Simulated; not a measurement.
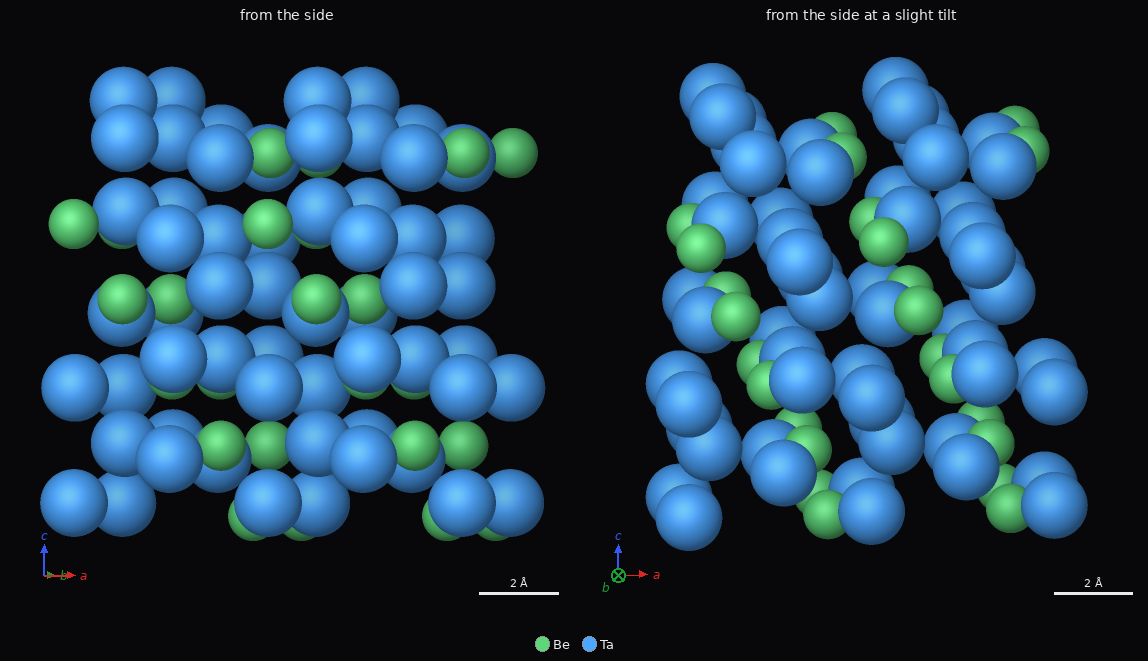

A spheres-only picture of a periodic slab, seen from the side and from the side at a slight tilt. The surface normal points up in side views; the vacuum is left out. 2×2 cells are drawn in the plane, with atoms at the edges repeated.

The cell holds 12 Ta, 6 Be. The slab was cut from bulk Ta2Be (I4/mcm).

**What is the slab's thickness, atom centre to atom centre?**

About 11 Å from the lowest to the highest atom.

**Give the Miller indices of the face.**

(1 0 1).

Level of theory and settings: unnamed code, DFT PBE, scalar-relativistic, plane waves, PAW, plane waves up to 420 eV, a 7×7×1 k-point mesh, Gaussian smearing of 0.1 eV, no spin polarisation.

**Work functions?**

3.34 eV at the top and 3.86 eV at the bottom.

The model was built from a structure listed in the Materials Project, from which, or from its relaxed cell, a slab was cut. The atoms were relaxed in a fixed cell with the program, DFT PBE, scalar-relativistic, plane waves, PAW.

The PBE relaxation behind this (18 atoms in its input) took 3.6 min of wall time on 4 threads of Intel Xeon Gold 6455B (Sapphire Rapids), with a peak memory of 2.3 GiB. The host was shared, so the time is rough. The program was a development build.
